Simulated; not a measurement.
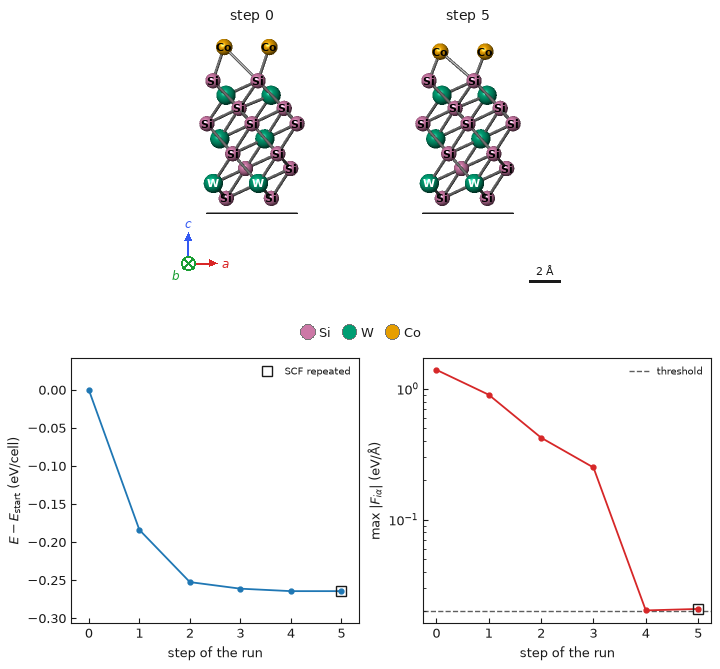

First and last geometry of a constrained relaxation of a slab of composition CoSi6W3 (cut from the I4/mmm phase), with the history of the run. A ball-and-stick model of the 2 × 2 repeat of the cell, outlined in the plane, without the vacuum, seen along the b axis.

Case: Co over the place (1/4, 0/4) of the surface cell, its height relaxed. The slab is the (1 0 1) face of Si2W with Co on it. 9 atoms are held fixed.

Theory: DFT PBEsol, scalar-relativistic, plane waves, PAW.

Input file:
```yaml
crystal:
  lattice:
    - [3.2024995635, 0.0, 0.0]
    - [-1.6012497817, 4.2232001595, 0.0]
    - [0.0, 0.0, 26.9092506126]
  atoms:
    - { symbol: Si, position: [0.4301706655, 0.8603413311, 0.3158765037] }
    - { symbol: W, position: [0.1437589316, 0.2875178631, 0.3527131645] }
    - { symbol: Si, position: [0.8573471976, 0.7146943951, 0.3895498253] }
    - { symbol: Si, position: [0.573929597, 0.1478591941, 0.4260013976] }
    - { symbol: W, position: [0.2864726649, 0.5728754144, 0.4627559927] }
    - { symbol: Si, position: [0.0007512549, 0.0014566059, 0.5000789032] }
    - { symbol: Si, position: [0.7148788123, 0.4290563272, 0.5379624458] }
    - { symbol: W, position: [0.4249674016, 0.8495558663, 0.5702575823] }
    - { symbol: Si, position: [0.1348209277, 0.2685091655, 0.6061027531] }
    - { symbol: Co, position: [0.3848209277, 0.2685091655, 0.6893455023], spin: 3.0 }
basis:
  ecutwfc: 420
kpoints:
  mp_grid: { grid: [10, 7, 1] }
hamiltonian:
  xc: pbesol
scf:
  occupations: { method: gaussian, width: 0.1 }
output:
  forces: true
  eigenvalues: true
  populations: true
  write_density: true
  write_potential: true
  elf: true
  volumetric_format: npy
magnetization:
  spin_polarized: true
relax:
  adjacent_minimum: "off"
  f_tol: 0.02
  max_steps: 25
  constraints: [{ sites: [0, 1, 2, 3, 4, 5, 6, 7, 8] }, { site: 9, fix: xy }]
efield:
  axis: 3
  dipole_correction: true
  ramp_width: 0.04
```

Command:
```bash
dft run input.yaml --threads 2 --pin off --max-ram 5120MiB --backend cpu --events-out ev --progress --plain --runs-dir out
```

> Did the run converge, and what did it change?

The run was cut off at its time limit before the relaxation converged, so the last structure is only a point on the way. Over 4 accepted moves (5 points after the start) the energy falls by 0.264 eV per cell of the calculation. Largest force component left free by the constraints: 1.4 eV/Å at the start, 0.021 eV/Å at the end. 1 step only repeated the SCF at the same geometry. The atom that moves furthest is Co10 (0.30 Å along the normal (−c)). W and Si stay in place. The cell stays as it was. Some distances before and after: Si9–Co10 2.379 → 2.094 Å, Si9–Co10 (another image) 3.284 → 3.085 Å. Bond angles that change, for instance: Si7–Si9–Co10 118.0° → 115.4°, Si7–Si9–Co10 153.7° → 155.9°, W8–Si9–Co10 98.3° → 96.2°. The run took 6.6 min on 2 threads of Intel(R) Xeon(R) 6975P-C (Granite Rapids), on a shared host, peak memory 1.4 GiB.

Limits of the set-up: the periodic images lie only 3.2 Å apart, so the values are limited by the cell's size.
